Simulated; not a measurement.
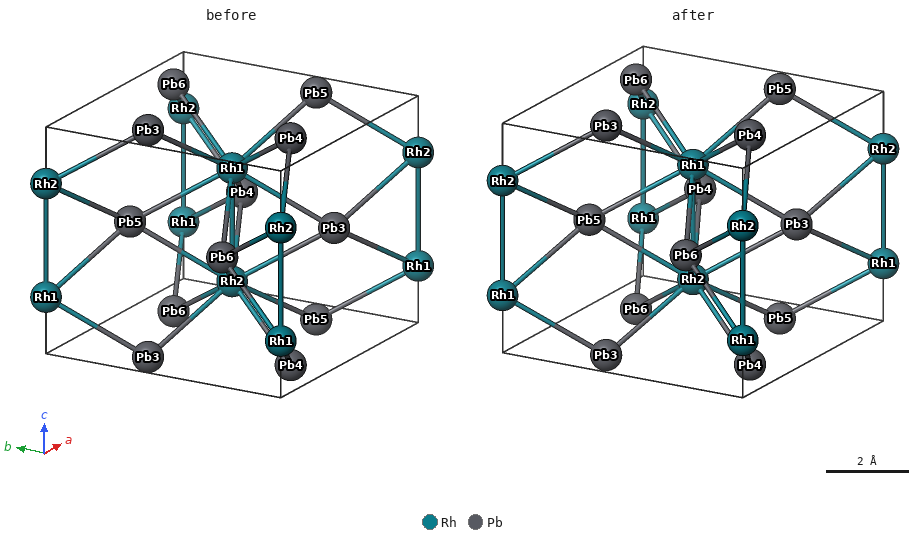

The structure of a crystal of RhPb2 (set up in I4/mcm) before (left) and after (right) a relaxation, at one scale.

The picture is a ball-and-stick view of the conventional cell (2 times the calculation's cell), seen from a free direction. Lengths and directions refer to the drawn axes.

Method: DFT PBE, scalar-relativistic, plane waves, PAW.

The input:
```yaml
crystal:
  lattice:
    - [-3.3255, 3.3255, 2.9265]
    - [3.3255, -3.3255, 2.9265]
    - [3.3255, 3.3255, -2.9265]
  atoms:
    - { symbol: Rh, position: [0.25, 0.25, 0.0] }
    - { symbol: Rh, position: [0.75, 0.75, 0.0] }
    - { symbol: Pb, position: [0.658, 0.158, 0.816] }
    - { symbol: Pb, position: [0.158, 0.342, 0.5] }
    - { symbol: Pb, position: [0.342, 0.842, 0.184] }
    - { symbol: Pb, position: [0.842, 0.658, 0.5] }
basis:
  ecutwfc: 420
kpoints:
  mp_grid: { grid: [8, 8, 8] }
hamiltonian:
  xc: pbe
scf:
  occupations: { method: gaussian, width: 0.1 }
output:
  forces: true
  stress: true
  eigenvalues: true
relax:
  adjacent_minimum: "off"
  f_tol: 0.005
  max_steps: 80
  cell: { stress_tol: 0.05 }
```

Launched with:
```bash
dft run input.yaml --threads 2 --pin off --max-ram 5120MiB --backend cpu --events-out ev --progress --plain --runs-dir out
```

Question: Summarise the run.

Answer: Over 3 accepted moves (5 points after the start) the energy falls by 0.200 eV per cell of the calculation. Largest force component: 0.46 eV/Å at the start, 0.00016 eV/Å at the end. Pressure: 5.02 GPa at the start and −0.01 GPa at the end. The line search rejected the trial step at point 1 of the run, counted from 0. At 1 point the geometry stayed and the basis and grid were re-selected for the new cell (energy shift of 1.8 meV per cell of the calculation at most each time). The largest moves relative to the cell, 0.074 Å, are those of Pb3, Pb4, Pb5 and Pb6. Pb4 goes along [−1 1 0]. Rh stays in place. The drawn cell changes as follows: a = b 6.651 → 6.806 Å (+2.3 %), c 5.853 → 5.921 Å (+1.2 %); the volume changes by +5.9 %. Some distances before and after: Pb3–Pb5 2.972 → 3.190 Å, Rh1–Pb3 2.902 → 2.939 Å, Rh1–Rh2 2.926 → 2.960 Å. Bond angles that change, for instance: Rh1–Pb6–Rh1 145.3° → 148.0°. The space group stays I4/mcm (No. 140). Cost: 97 s on 2 threads of Arm Neoverse V1, with other jobs on the host, peak memory 0.64 GiB.
